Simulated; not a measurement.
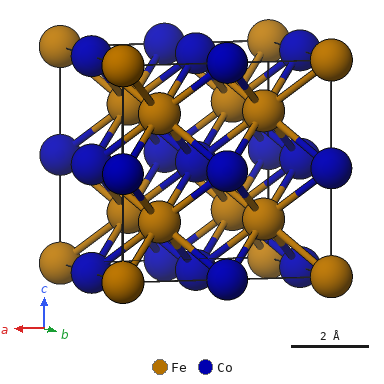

Drawn in the ball-and-stick manner and seen from a general direction. The outline marks the conventional unit cell.

Fe₉Co₇, space group Pm-3m (No. 221), a = 5.69 Å, b = 5.69 Å, c = 5.69 Å, α = 90.00°, β = 90.00°, γ = 90.00°.

All computed values are from DFT PBE, scalar-relativistic, plane waves, PAW. Settings: plane-wave cutoff 420 eV, k-point mesh 6×6×6, Gaussian smearing of 0.1 eV, collinear spins. The state is ferromagnetic, in a cell of 16 atoms.

What is the electronic character?

A metal: bands cross the Fermi level.

What pressure does the calculation give for this cell?

The computed pressure is 0.0 GPa, close to zero.

The structure comes from a structure listed in the Materials Project. Earlier steps of the study may have refined or changed the cell and positions. It was run through an electronic-structure code as a DFT input.

Time and hardware: the run behind this (16 atoms in its input, 2 SCF iterations) needed 3.5 min on 4 threads of Intel Xeon at 2.5 GHz (Skylake/Cascade Lake), with a peak memory of 2.2 GiB. The host was shared with other jobs. The program was a development build.
